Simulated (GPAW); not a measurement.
# AlRh (Pm-3m) in GPAW: notebook

Aim: see how the results for AlRh move with the level of theory and the settings. Levels: RPBE, revPBE, BLYP, r2SCAN. Tasks: band structure.

All numbers are computed with GPAW 26.7.0; they aren't measurements. Logs are shortened: lines on timing, memory, paths and dates and some standing lists are left out, and cuts for length are marked. The log counts tension as positive stress, the text compression.

## Step 1: The crystal as given

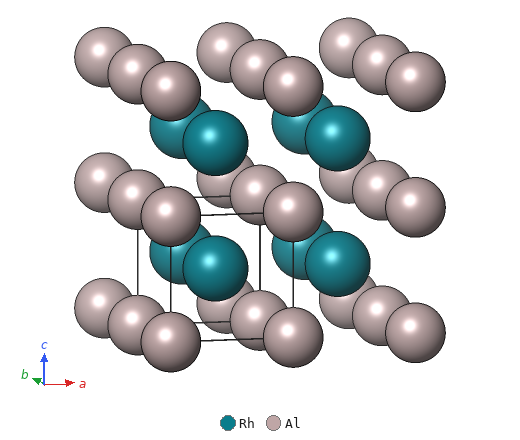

The structure, seen slightly off an axis (rhodium blue, aluminium light grey).

The cell comes from a database or a generator and needn't be the stable form of this composition.

## Step 2: Band structure, RPBE

Input file run.py:

```python
from ase.dft.bandgap import bandgap
from ase.io import read, write
from ase.units import GPa
from gpaw import GPAW, PW

atoms = read('POSCAR')

calc = GPAW(mode=PW(600),
            xc='RPBE',
            kpts={'size': (9, 9, 9), 'gamma': True},
            occupations={'name': 'fermi-dirac', 'width': 0.05},
            nbands=19,
            convergence={'density': 1e-05, 'energy': 1e-05},
            maxiter=150,
            txt='gpaw.txt')
atoms.calc = calc
energy = atoms.get_potential_energy()
forces = atoms.get_forces()
stress = atoms.get_stress()
calc.write('gs.gpw')
write('result.traj', atoms)
print(f'Energy: {energy:.6f} eV')
print('Forces (eV/A):')
print(forces.round(4))
print('Stress (GPa):', (stress / GPa).round(3))
print('Fermi level:', round(calc.get_fermi_level(), 4), 'eV')
print(f'Gap: {bandgap(calc)[0]:.4f} eV, direct: {bandgap(calc, direct=True)[0]:.4f} eV')

path = atoms.cell.bandpath('GXMGRX,MR', npoints=100, eps=1e-4)
bs_calc = calc.fixed_density(kpts=path, symmetry='off', nbands=28,
                             convergence={'bands': 'CBM+6.0', 'eigenstates': 1e-6}, txt='bands.txt')
bs = bs_calc.band_structure()
bs.write('bs.json')
print(f'Gap on the path: {bandgap(bs_calc)[0]:.4f} eV')
```

Input file POSCAR:

```
AlRh
1.0
    2.9773224700      0.0000000000      0.0000000000
    0.0000000000      2.9773224700      0.0000000000
    0.0000000000      0.0000000000      2.9773224700
Rh Al
1 1
Direct
    0.5000000000      0.5000000000      0.5000000000
    0.0000000000      0.0000000000      0.0000000000
```

Potentials or basis: the program's PAW data sets (release 1.2.1) made for this functional, pw.

Started as:

```
$ OMP_NUM_THREADS=1 python run.py
```

gpaw.txt:

```text
__  _  _
 | _ |_)|_||  |
 |__||  | ||/\| - 26.7.0

Input parameters:
  mode=PW(ecut=600.0),
  convergence={'density': 1e-05, 'energy': 1e-05},
  kpts=MonkhorstPack(size=(9, 9, 9), gamma=True),
  maxiter=150,
  nbands=19,
  occupations=Occupations(name='fermi-dirac', width=0.05),
  xc=XC(name='RPBE')

Diagonalizing LCAO Hamiltonian
Converting LCAO to pw mode
   .------.
  /|      |
 * |      |
 | |  Rh  |
 | .------.
 |/      /
 Al-----*

Atoms  # Å, Bohr magnetons
|   | symbol |        x |        y |        z |    initial magnetic moments |
|---|--------|----------|----------|----------|-----------------------------|
| 0 |     Rh | 1.488661 | 1.488661 | 1.488661 | ( 0.0000,  0.0000,  0.0000) |
| 1 |     Al | 0.000000 | 0.000000 | 0.000000 | ( 0.0000,  0.0000,  0.0000) |

Unit cell  # Å
| periodic |        x |        y |        z |  lengths |    angles |
|----------|----------|----------|----------|----------|-----------|
|      yes | 2.977322 | 0.000000 | 0.000000 | 2.977322 | 90.000000 |
|      yes | 0.000000 | 2.977322 | 0.000000 | 2.977322 | 90.000000 |
|      yes | 0.000000 | 0.000000 | 2.977322 | 2.977322 | 90.000000 |

Number of symmetries: 48
Symmetry operations  # r_c * U_cc + t_c -> r_c
|    | kind |            matrix            |
|----|------|------------------------------|
|  0 |  E   |  1, 0, 0,  0, 1, 0,  0, 0, 1 |
|  1 |  σ   |  1, 0, 0,  0, 1, 0,  0, 0,-1 |
|  2 |  σ   |  1, 0, 0,  0, 0, 1,  0, 1, 0 |
|  3 |  C4  |  1, 0, 0,  0, 0, 1,  0,-1, 0 |
|  4 |  C4  |  1, 0, 0,  0, 0,-1,  0, 1, 0 |
|  5 |  σ   |  1, 0, 0,  0, 0,-1,  0,-1, 0 |
|  6 |  σ   |  1, 0, 0,  0,-1, 0,  0, 0, 1 |
|  7 |  C2  |  1, 0, 0,  0,-1, 0,  0, 0,-1 |
|  8 |  σ   |  0, 1, 0,  1, 0, 0,  0, 0, 1 |
|  9 |  C2  |  0, 1, 0,  1, 0, 0,  0, 0,-1 |
| 10 |  C3  |  0, 1, 0,  0, 0, 1,  1, 0, 0 |
| 11 |  S6  |  0, 1, 0,  0, 0, 1, -1, 0, 0 |
| 12 |  S6  |  0, 1, 0,  0, 0,-1,  1, 0, 0 |
| 13 |  C3  |  0, 1, 0,  0, 0,-1, -1, 0, 0 |
| 14 |  C4  |  0, 1, 0, -1, 0, 0,  0, 0, 1 |
| 15 |  S4  |  0, 1, 0, -1, 0, 0,  0, 0,-1 |
| 16 |  C3  |  0, 0, 1,  1, 0, 0,  0, 1, 0 |
| 17 |  S6  |  0, 0, 1,  1, 0, 0,  0,-1, 0 |
| 18 |  σ   |  0, 0, 1,  0, 1, 0,  1, 0, 0 |
| 19 |  C4  |  0, 0, 1,  0, 1, 0, -1, 0, 0 |
| 20 |  C2  |  0, 0, 1,  0,-1, 0,  1, 0, 0 |
| 21 |  S4  |  0, 0, 1,  0,-1, 0, -1, 0, 0 |
| 22 |  S6  |  0, 0, 1, -1, 0, 0,  0, 1, 0 |
| 23 |  C3  |  0, 0, 1, -1, 0, 0,  0,-1, 0 |
| 24 |  S6  |  0, 0,-1,  1, 0, 0,  0, 1, 0 |
| 25 |  C3  |  0, 0,-1,  1, 0, 0,  0,-1, 0 |
| 26 |  C4  |  0, 0,-1,  0, 1, 0,  1, 0, 0 |
| 27 |  σ   |  0, 0,-1,  0, 1, 0, -1, 0, 0 |
| 28 |  S4  |  0, 0,-1,  0,-1, 0,  1, 0, 0 |
| 29 |  C2  |  0, 0,-1,  0,-1, 0, -1, 0, 0 |
| 30 |  C3  |  0, 0,-1, -1, 0, 0,  0, 1, 0 |
| 31 |  S6  |  0, 0,-1, -1, 0, 0,  0,-1, 0 |
| 32 |  C4  |  0,-1, 0,  1, 0, 0,  0, 0, 1 |
| 33 |  S4  |  0,-1, 0,  1, 0, 0,  0, 0,-1 |
| 34 |  S6  |  0,-1, 0,  0, 0, 1,  1, 0, 0 |
| 35 |  C3  |  0,-1, 0,  0, 0, 1, -1, 0, 0 |
| 36 |  C3  |  0,-1, 0,  0, 0,-1,  1, 0, 0 |
| 37 |  S6  |  0,-1, 0,  0, 0,-1, -1, 0, 0 |
| 38 |  σ   |  0,-1, 0, -1, 0, 0,  0, 0, 1 |
| 39 |  C2  |  0,-1, 0, -1, 0, 0,  0, 0,-1 |
| 40 |  σ   | -1, 0, 0,  0, 1, 0,  0, 0, 1 |
| 41 |  C2  | -1, 0, 0,  0, 1, 0,  0, 0,-1 |
| 42 |  C2  | -1, 0, 0,  0, 0, 1,  0, 1, 0 |
| 43 |  S4  | -1, 0, 0,  0, 0, 1,  0,-1, 0 |
| 44 |  S4  | -1, 0, 0,  0, 0,-1,  0, 1, 0 |
| 45 |  C2  | -1, 0, 0,  0, 0,-1,  0,-1, 0 |
| 46 |  C2  | -1, 0, 0,  0,-1, 0,  0, 0, 1 |
| 47 |  i   | -1, 0, 0,  0,-1, 0,  0, 0,-1 |

BZ-sampling:
  Number of BZ points: 729
  Number of IBZ points: 35

  Monkhorst-Pack size: [9, 9, 9]
  Monkhorst-Pack shift: [0, 0, 0]

K-points  # in reciprocal-cell coordinates
|     |                                coordinates |     weight |
|-----|--------------------------------------------|------------|
|   0 | (  0.00000000,   0.00000000,   0.00000000) | 0.00137174 |
|   1 | (  0.11111111,   0.00000000,   0.00000000) | 0.00823045 |
|   2 | (  0.11111111,   0.11111111,   0.00000000) | 0.01646091 |
|   3 | (  0.11111111,   0.11111111,   0.11111111) | 0.01097394 |
|   4 | (  0.22222222,   0.00000000,   0.00000000) | 0.00823045 |
|   5 | (  0.22222222,   0.11111111,   0.00000000) | 0.03292181 |
|   6 | (  0.22222222,   0.11111111,   0.11111111) | 0.03292181 |
|   7 | (  0.22222222,   0.22222222,   0.00000000) | 0.01646091 |
|   8 | (  0.22222222,   0.22222222,   0.11111111) | 0.03292181 |
|   9 | (  0.22222222,   0.22222222,   0.22222222) | 0.01097394 |
| ... |                                            |            |
|  34 | (  0.44444444,   0.44444444,   0.44444444) | 0.01097394 |

Plane wave coefficients: 897
Cutoff: 600.0 eV

Spin-components: 1 (collinear spins)
Bands:           19
Projectors:      11
Spin-degeneracy: 2
Datatype:        complex128

Parallelization:
  kpt:    1
  domain: 1
  band:   1

Density:
  Valence electrons: 18.0
  Components: 1
  Grid points: [18 18 18]
  Charge: 0.0  # |e|

Potential:
  Grid points: [18 18 18]

species:
  Rh:
    name:    Rhodium
    Z:       45.0
    valence: 15
    core:    30
    charge:  0.0  # [|e|]
    compensation charges:
      type: gauss
      rc: 0.38  # [Å]
      lmax: 2
    cutoffs:
      filter: 2.48  # [Å]
      core: 2.35  # [Å]
    projectors
    | kind |    occ | energy [eV] | rcut [Å] |
    |------|--------|-------------|----------|
    |   5s |  1.000 |      -4.181 |    1.270 |
    |   4p |  6.000 |     -50.375 |    1.381 |
    |   5p |  0.000 |      -0.858 |    1.381 |
    |   4d |  8.000 |      -5.883 |    1.244 |
    |    s |        |      23.030 |    1.270 |
    |    d |        |      21.328 |    1.244 |

    Using partial waves for Rh as LCAO basis

  Al:
    name:    Aluminium
    Z:       13.0
    valence: 3
    core:    10
    charge:  0.0  # [|e|]
    compensation charges:
      type: gauss
      rc: 0.34  # [Å]
      lmax: 2
    cutoffs:
      filter: 1.91  # [Å]
      core: 2.36  # [Å]
    projectors
    | kind |    occ | energy [eV] | rcut [Å] |
    |------|--------|-------------|----------|
    |   3s |  2.000 |      -7.732 |    1.085 |
    |   3p |  1.000 |      -2.717 |    1.085 |
    |    s |        |      19.479 |    1.085 |
    |    p |        |      24.495 |    1.085 |
    |    d |        |       0.000 |    1.085 |

    Using partial waves for Al as LCAO basis

Reference energy: -136749.394872  # eV

eigensolver:
  PPCG
  Converge bands: occupied
  niter=2

density mixing:
  MSR1-Mixer
  Pratt-step length: 0.05
  Maximum mixing coefficient: 0.75
  Old densities: 10
  SVD Regularization: 0.005
  Good broyden scale: 1.0
  Trust region scale: 1.0
  Backstep threshold: 4.0
  History deletion threshold: 6.0
  Fourier metric: weight=20.0, sigma=0.015

occupation numbers:
  Fermi-Dirac:
    width: 0.0500  # eV

poisson solver:
  ecut: 4800.0  # eV

xc functional:
  name: RPBE with 2 nearest neighbor stencil

convergence criteria:
- Maximum integral of absolute [dens]ity change: 1e-05 electrons / valence electron
- Maximum [total energy] change in last 3 cyles: 1e-05 eV / valence electron
- Maximum integral of absolute [eigenst]ate change: 4e-08 eV^2 / valence electron
maximum number of iterations: 150

SCF iterations
|iter     | |      energy | eigst |  dens |
|---------|-|-------------|-------|-------|
|iter:   1| |  -12.795427 | +0.47 |       |
|iter:   2| |  -12.588303 | -2.41 | -1.03 |
|iter:   3| |  -12.206374 | -1.92 | -1.10 |
|iter:   4| |  -12.201502 | -2.93 | -1.63 |
|iter:   5| |  -12.202751 | -2.81 | -1.87 |
|iter:   6| |  -12.203063 | -4.73 | -2.84 |
|iter:   7| |  -12.203167 | -4.92 | -3.19 |
|iter:   8| |  -12.203168c| -7.14 | -4.14 |
|iter:   9| |  -12.203168c| -7.51c| -4.43 |
|iter:  10| |  -12.203168c| -8.33c| -5.87c|

Converged in 10 steps
Energy contributions relative to reference atoms: (reference = -136749.394872)

Energy contributions:
  Kinetic:           6.775154
  Coulomb:          -6.122729
  Zero:             -0.014456
  External:          0.000000
  Xc:              -12.839889
  Entropy:          -0.002494
  Spinorbit:         0.000000
  ----------------------------
  Free energy:     -12.204415
  Extrapolated:    -12.203168

dipole moment: (-5.068297, -5.068297, -5.068297)  # |e|*Ang

Fermi level: 11.139
Eigenvalues  # (at kpt = [0.000, 0.000, 0.000])
| band index |      eig [eV] | occ [0-2] |
|------------|---------------|-----------|
|          0 |       -35.544 |     2.000 |
|          1 |       -35.544 |     2.000 |
|          2 |       -35.544 |     2.000 |
|          3 |         0.366 |     2.000 |
|          4 |         6.255 |     2.000 |
|          5 |         6.255 |     2.000 |
[... 9 lines left out ...]
|         15 |        30.830 |     0.000 |
|         16 |        30.830 |     0.000 |
|        ... |               |           |
|         18 |        31.920 |     0.000 |

No gap
No difference between direct/indirect transitions

Forces  # eV/Ang
|        x |        y |        z |
|----------|----------|----------|
| -0.00000 | -0.00000 | -0.00000 |  # Rh   0
|  0.00000 |  0.00000 |  0.00000 |  # Al   1

Stress tensor  # eV/Ang^3
|         x |         y |         z |
|-----------|-----------|-----------|
| -0.065489 | -0.000000 |  0.000000 |
| -0.000000 | -0.065489 |  0.000000 |
|  0.000000 |  0.000000 | -0.065489 |

# Writing to gs.gpw (mode='')
```

Run time: 38 s. Hardware: 1 thread of Arm Neoverse V1, shared host; peak memory 0.22 GiB.

What came out:

- Free energy: -12.2044 eV
- Pressure: 10.5 GPa
- Band gap along the path: none (metal or under the smearing width)

Levels at the corners of the path, in eV from the Fermi level:
| point | band 7 | band 8 | band 9 | band 10 | band 11 | band 12 |
| --- | --- | --- | --- | --- | --- | --- |
| Γ | -1.63 | -1.63 | -1.63 | 5.16 | 5.16 | 5.16 |
| X | -3.13 | -3.13 | -1.42 | 0.36 | 6.70 | 10.15 |
| M | -2.77 | -2.46 | -2.46 | -0.48 | 3.59 | 4.49 |
| Γ | -1.63 | -1.63 | -1.63 | 5.16 | 5.16 | 5.16 |
| R | -0.40 | -0.40 | 1.91 | 2.94 | 2.94 | 2.94 |
| X | -3.13 | -3.13 | -1.42 | 0.36 | 6.70 | 10.15 |
| M | -2.77 | -2.46 | -2.46 | -0.48 | 3.59 | 4.49 |
| R | -0.40 | -0.40 | 1.91 | 2.94 | 2.94 | 2.94 |

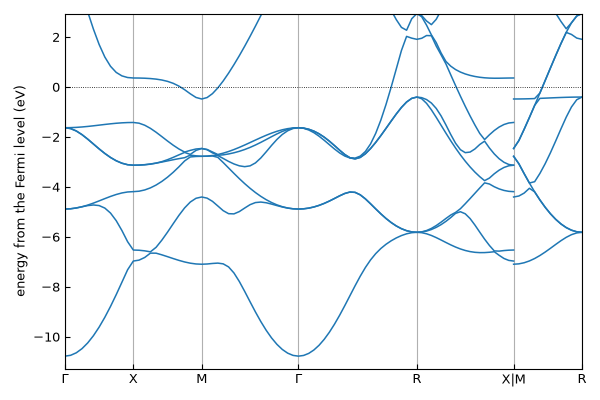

Bands along the path. Deeper bands lie below the picture.

## Step 3: Band structure, revPBE

Changes to run.py since step 2:

```diff
@@ -1,3 +1,4 @@
+from ase import Atoms
 from ase.dft.bandgap import bandgap
-from ase.io import read, write
+from ase.io import write
 from ase.units import GPa
@@ -5,6 +6,12 @@
 
-atoms = read('POSCAR')
+atoms = Atoms(['Rh', 'Al'],
+              cell=[[2.97732247, 0.0, 0.0],
+                    [0.0, 2.97732247, 0.0],
+                    [0.0, 0.0, 2.97732247]],
+              scaled_positions=[[0.5, 0.5, 0.5],
+                                [0.0, 0.0, 0.0]],
+              pbc=True)
 
 calc = GPAW(mode=PW(600),
-            xc='RPBE',
+            xc='revPBE',
             kpts={'size': (9, 9, 9), 'gamma': True},
```

Potentials or basis: the program's PAW data sets (release 1.2.1) made for this functional, pw.

Started as:

```
$ OMP_NUM_THREADS=1 python run.py
```

It took 38 s on 1 thread of Arm Neoverse V1, shared host; peak memory 0.22 GiB.

The run converged. Its results:

```
Free energy             : -12.3842 eV
Pressure                : 9.5 GPa
Band gap along the path : none (metal or under the smearing width)
```

Levels at the corners of the path, in eV from the Fermi level:
```tsv
point	band 6	band 7	band 8	band 9	band 10	band 11	band 12
Γ	-4.89	-1.63	-1.63	-1.63	5.15	5.15	5.15
X	-4.19	-3.13	-3.13	-1.42	0.36	6.70	10.15
M	-2.77	-2.77	-2.46	-2.46	-0.48	3.58	4.49
Γ	-4.89	-1.63	-1.63	-1.63	5.15	5.15	5.15
R	-5.82	-0.40	-0.40	1.89	2.94	2.94	2.94
X	-4.19	-3.13	-3.13	-1.42	0.36	6.70	10.15
M	-2.77	-2.77	-2.46	-2.46	-0.48	3.58	4.49
R	-5.82	-0.40	-0.40	1.89	2.94	2.94	2.94
```

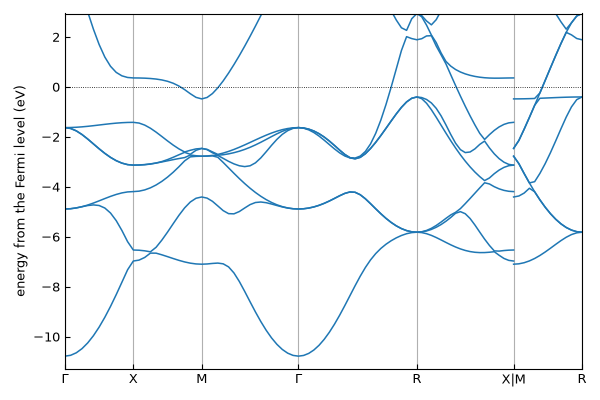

Bands along the path. Deeper bands lie below the picture.

## Step 4: Band structure, BLYP

Changes to run.py since step 3:

```diff
@@ -4,3 +4,5 @@
 from ase.units import GPa
-from gpaw import GPAW, PW
+from gpaw import GPAW, PW, setup_paths
+
+setup_paths.insert(0, '.')
 
@@ -15,3 +17,3 @@
 calc = GPAW(mode=PW(600),
-            xc='revPBE',
+            xc='BLYP',
             kpts={'size': (9, 9, 9), 'gamma': True},
@@ -20,2 +22,3 @@
             convergence={'density': 1e-05, 'energy': 1e-05},
+            eigensolver='davidson',
             maxiter=150,
```

Potentials or basis: PAW data sets generated in the run's folder for this functional, pw.

Started as:

```
$ gpaw-setup -f BLYP Al Rh
$ OMP_NUM_THREADS=1 python run.py
```

Wall time 51 s (1 thread of Arm Neoverse V1, shared host); peak memory 0.21 GiB.

Results (log left out):

* Free energy: -10.9104 eV
* Pressure: 12.8 GPa
* Band gap along the path: none (metal or under the smearing width)

Levels at the corners of the path, in eV from the Fermi level:
| point | band 5 | band 6 | band 7 | band 8 | band 9 | band 10 | band 11 | band 12 |
| --- | --- | --- | --- | --- | --- | --- | --- | --- |
| Γ | -4.86 | -4.86 | -1.69 | -1.69 | -1.69 | 5.09 | 5.09 | 5.09 |
| X | -6.49 | -4.18 | -3.18 | -3.18 | -1.48 | 0.33 | 6.90 | 10.12 |
| M | -4.39 | -2.82 | -2.82 | -2.35 | -2.35 | -0.50 | 3.52 | 4.39 |
| Γ | -4.86 | -4.86 | -1.69 | -1.69 | -1.69 | 5.09 | 5.09 | 5.09 |
| R | -5.81 | -5.81 | -0.43 | -0.43 | 1.63 | 3.03 | 3.03 | 3.03 |
| X | -6.49 | -4.18 | -3.18 | -3.18 | -1.48 | 0.33 | 6.90 | 10.12 |
| M | -4.39 | -2.82 | -2.82 | -2.35 | -2.35 | -0.50 | 3.52 | 4.39 |
| R | -5.81 | -5.81 | -0.43 | -0.43 | 1.63 | 3.03 | 3.03 | 3.03 |

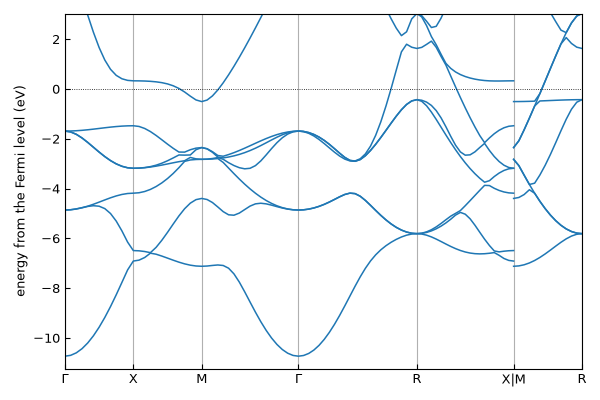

Bands along the path. Deeper bands lie below the picture.

## Step 5: Band structure, r2SCAN

Changes to run.py since step 4:

```diff
@@ -1,19 +1,10 @@
-from ase import Atoms
 from ase.dft.bandgap import bandgap
-from ase.io import write
+from ase.io import read, write
 from ase.units import GPa
-from gpaw import GPAW, PW, setup_paths
+from gpaw import GPAW, PW
 
-setup_paths.insert(0, '.')
-
-atoms = Atoms(['Rh', 'Al'],
-              cell=[[2.97732247, 0.0, 0.0],
-                    [0.0, 2.97732247, 0.0],
-                    [0.0, 0.0, 2.97732247]],
-              scaled_positions=[[0.5, 0.5, 0.5],
-                                [0.0, 0.0, 0.0]],
-              pbc=True)
+atoms = read('AlRh.xyz')
 
 calc = GPAW(mode=PW(600),
-            xc='BLYP',
+            xc='MGGA_X_R2SCAN+MGGA_C_R2SCAN',
             kpts={'size': (9, 9, 9), 'gamma': True},
@@ -22,3 +13,2 @@
             convergence={'density': 1e-05, 'energy': 1e-05},
-            eigensolver='davidson',
             maxiter=150,
```

Input file AlRh.xyz:

```xyz
2
Lattice="2.9773224700 0.0000000000 0.0000000000 0.0000000000 2.9773224700 0.0000000000 0.0000000000 0.0000000000 2.9773224700" Properties=species:S:1:pos:R:3 pbc="T T T"
Rh     1.4886612350      1.4886612350      1.4886612350
Al     0.0000000000      0.0000000000      0.0000000000
```

Potentials or basis: GPAW PAW data sets (gpaw-data 1.2.1), pw.

Started as:

```
$ OMP_NUM_THREADS=1 python run.py
```

Wall time 94 s (1 thread of Arm Neoverse V1, shared host); peak memory 0.33 GiB.

The run converged. Its results:

- Free energy: -28.7332 eV
- Pressure: 2.6 GPa
- Band gap along the path: none (metal or under the smearing width)

Levels at the corners of the path, in eV from the Fermi level:
```csv
point,band 6,band 7,band 8,band 9,band 10,band 11,band 12
Γ,-5.12,-1.77,-1.77,-1.77,5.48,5.48,5.48
X,-4.36,-3.34,-3.34,-1.56,0.40,7.00,10.68
M,-2.98,-2.98,-2.66,-2.66,-0.47,3.78,4.83
Γ,-5.12,-1.77,-1.77,-1.77,5.48,5.48,5.48
R,-6.19,-0.39,-0.39,2.36,3.06,3.06,3.06
X,-4.36,-3.34,-3.34,-1.56,0.40,7.00,10.68
M,-2.98,-2.98,-2.66,-2.66,-0.47,3.78,4.83
R,-6.19,-0.39,-0.39,2.36,3.06,3.06,3.06
```

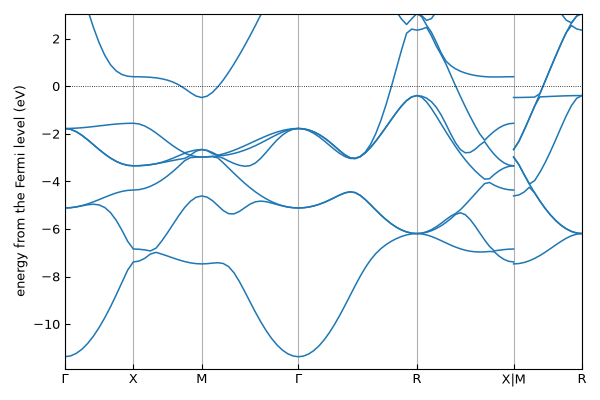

Bands along the path. Deeper bands lie below the picture.

Caveat: the PAW data sets were made with another functional, which shifts forces and pressure a little.

## Step 6: Overview

| level | potentials or basis | eigensolver | pressure (GPa) |
| --- | --- | --- | --- |
| RPBE | the program's PAW data sets (release 1.2.1) made for this functional, pw | - | 10.5 |
| revPBE | the program's PAW data sets (release 1.2.1) made for this functional, pw | - | 9.5 |
| BLYP | PAW data sets generated in the run's folder for this functional, pw | davidson | 12.8 |
| r2SCAN | GPAW PAW data sets (gpaw-data 1.2.1), pw | - | 2.6 |

Alike in all rows: task band structure; no spin polarisation; cell as given; k mesh 9 × 9 × 9; cutoff (eV) 600; smearing fermi-dirac 0.05 eV.

Caveats: the PAW data sets were made with another functional, which shifts forces and pressure a little (some runs).

Total energies depend on the potentials used, so only differences within one code and one set of settings carry meaning.
